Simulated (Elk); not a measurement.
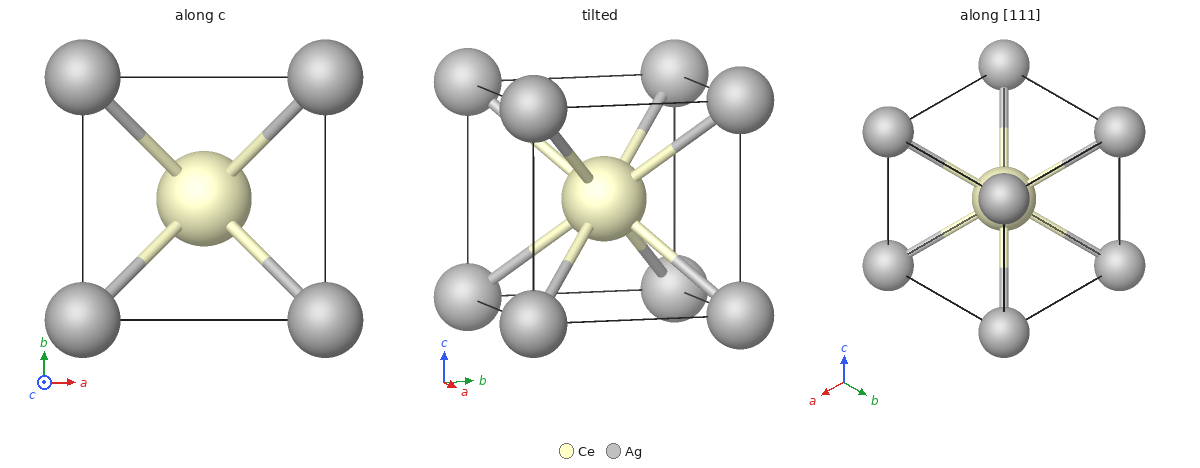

The structure above is drawn in ball-and-stick style and viewed along the c axis, slightly off an axis and along [111]. The frame is the conventional unit cell; atoms at its boundary are shown with their periodic copies.

The composition is CeAg.

> To which structure type does it belong?

Caesium chloride (CsCl, B2) type.

> Give the coordination environment of Ce.

Eight Ag in a cubic arrangement.

> What is the topology of the bonding, in broad terms?

The bonds build a three-dimensional framework.

Provenance: a structure as deposited in the Crystallography Open Database. The cell was then strained or its atoms displaced on purpose. It went into a calculation with Elk.

Timing: the Elk run behind this (2 atoms in its input) needed 1.9 min on one thread of AMD EPYC 9R14 (Zen 4). The command was `OMP_NUM_THREADS=1 elk`. The host was shared with other jobs.
